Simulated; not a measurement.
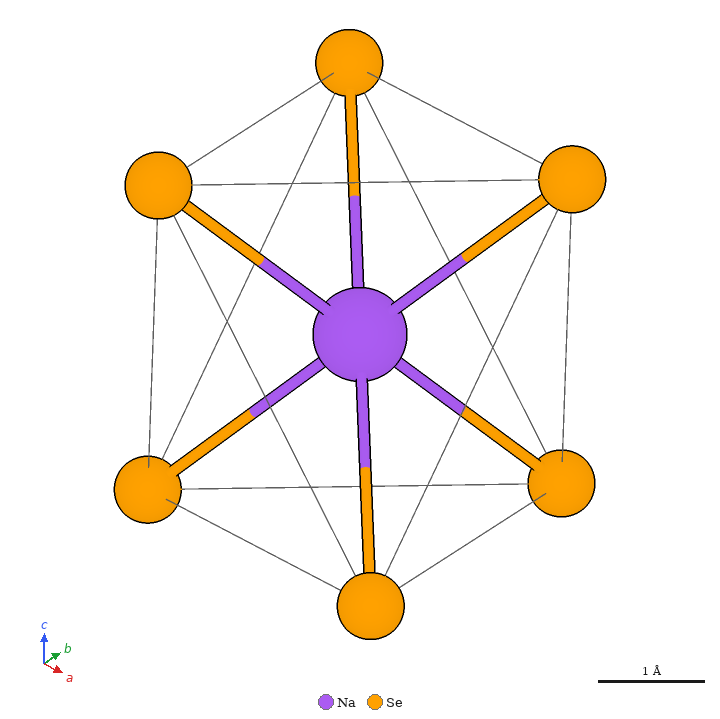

Coordination of Na in NaScSe₂ (R-3m). The shape measure S (0 to 100) is the computed least-squares distance from an ideal polyhedron; S = 0 means ideal. Origin: a calculation's input that goes back to an entry of the Crystallography Open Database (an earlier step may have relaxed or displaced it).

> Name the coordination polyhedron and say how regular it is.

NaSe6: a slightly distorted octahedron (coordination number 6, S = 0.80; next best trigonal prism, S = 14.8).

> Does the central atom sit at the centroid of its ligands?

Yes, to within 0.01 Å; the site symmetry is -3m.

> How long are the bonds?

6 × Na–Se 2.98 Å. The next neighbour, not counted, lies at 3.93 Å.

Time and hardware: the r2SCAN single point behind this (4 atoms in its input) took 1.9 min (wall time) on one thread (processor not recorded). The program was a development build.
